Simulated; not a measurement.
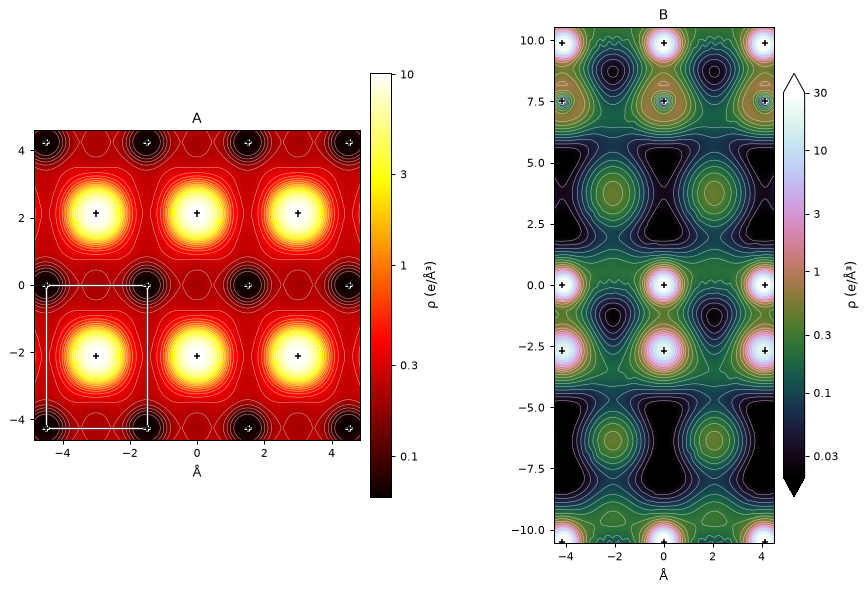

The valence charge density (pseudo) of 2 systems, each on a plane through atoms (crosses mark nuclei in the plane).

These are results of DFT PBE, scalar-relativistic, plane waves, PAW, not measurements.

System 1: Ga2SbP, the (010) plane of the conventional cell. Space group R3m.

System 2: AlRu, the (110) plane of the conventional cell. Space group Pm-3m; computed without spin polarisation.

```
Al Ru
1.0
     3.00408    0.00000    0.00000
     0.00000    3.00408    0.00000
     0.00000    0.00000    3.00408
Al Ru
1 1
Cartesian
  0.0000 0.0000 0.0000
  1.5020 1.5020 1.5020
```

> Match each panel to its system.

Panel A is system 2, AlRu: the plane holds Al and Ru. Al–Ru (2.60 Å): ρ at the midpoint is about 0.35 e/Å³. Panel B is system 1, Ga2SbP: the plane holds Ga, Sb and P. Ga–P (2.38 Å): the density is about 0.53 e/Å³ at the midpoint.

Timing: of two timed runs behind this (PBE cell relaxation; inputs of 2 to 4 atoms), the shorter took 7 s of wall time and the longer 1.9 min, on 1 to 2 threads of Arm Neoverse V2 or Intel Xeon 6975P-C (Granite Rapids). The hosts were shared, so the times are rough. The program was a development build.
